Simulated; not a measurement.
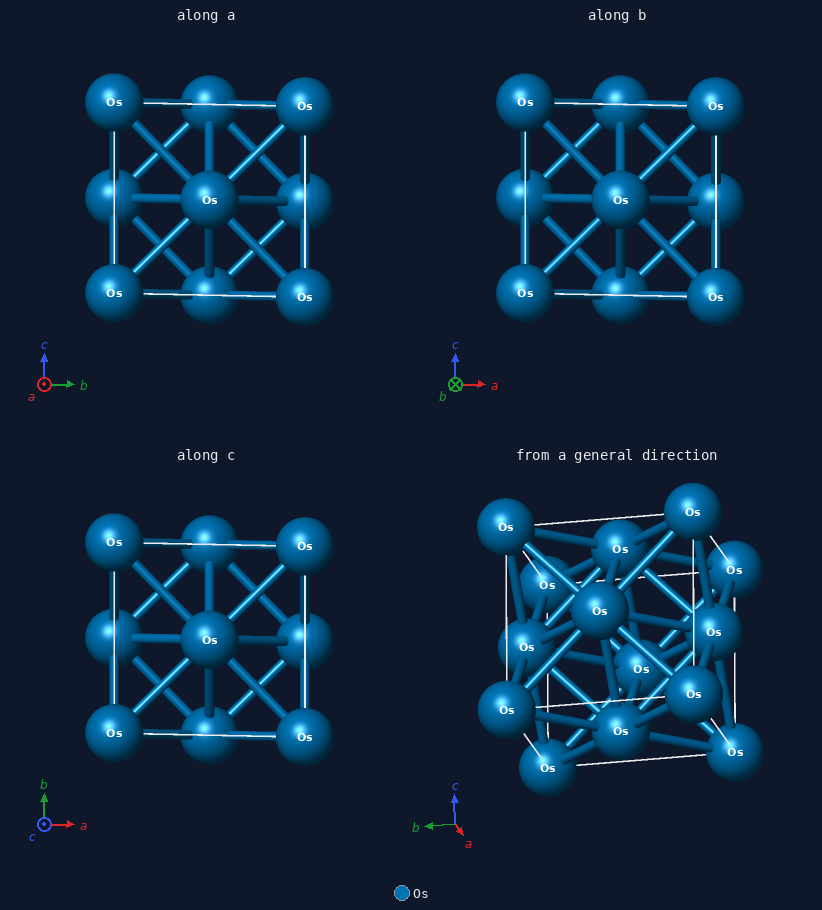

Ball-and-stick drawing of the structure, looking along the a axis, along the b axis, along the c axis and from a general direction. The outline marks the drawn cell (a repeat of the simulation cell).

**Give the number of atoms in the outlined cell.**

4 (osmium), counting shared atoms by their share.

**What kind of network do the bonds form?**

The bonds build a three-dimensional framework.

**Which ideal structure underlies this cell?**

Strictly the space group is R-3m (No. 166, within 0.01 Å). It is a distorted form of a face-centred cubic structure, space group Fm-3m (No. 225) within 0.25 Å: face-centred cubic (Cu type).

It derives from a structure as deposited in the Crystallography Open Database. The cell was then strained or its atoms displaced on purpose. It was the input of a calculation with the program.

At this level of theory the cell isn't at rest (stretched, at -19 GPa), so its distances can differ from those at equilibrium, the more so the softer the solid.

Time and hardware: the run behind this took 3.4 s (wall time) on one thread of Intel Xeon 6975P-C (Granite Rapids), with a peak memory of 0.45 GiB. The host was shared, and the program was a development build.
